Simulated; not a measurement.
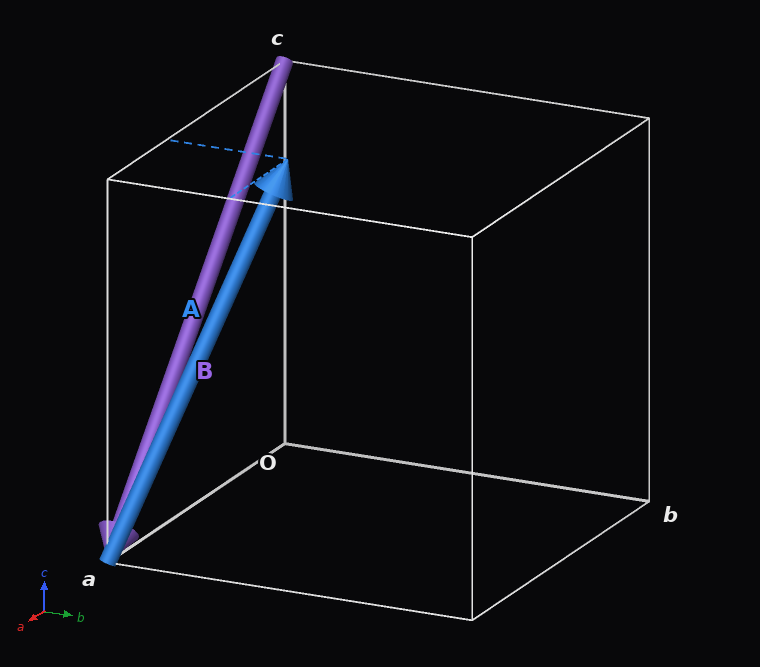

Crystal: BaSO4, the input geometry of an electronic-structure calculation (not necessarily at equilibrium). Each arrow starts at a corner of the unit cell and ends on its surface; where a tip isn't a corner, dashed lines run from it parallel to the axes. All values are computed from the atomic coordinates in the standard setting (tolerance 0.002 Å).

a = 7.391 Å, b = 7.391 Å, c = 7.391 Å, α = 90.00°, β = 90.00°, γ = 90.00°.

Which lattice directions are drawn?

Answer. Arrow A runs from (1, 0, 0) to (2/3, 1/3, 1), so [−1 1 3]; Arrow B runs from (0, 0, 1) to (1, 0, 0), so [1 0 −1].

How long is the vector ua + vb + wc in each case, and what angles do the directions make?

Answer. A 24.514 Å; B 10.453 Å. A–B: 148.5°.

Cost: the PBE single point behind this (6 atoms in its input) took 2.4 s on 2 threads of Arm Neoverse V1, with a peak memory of 0.33 GiB. The host was shared, so the time is rough. The program was a development build.
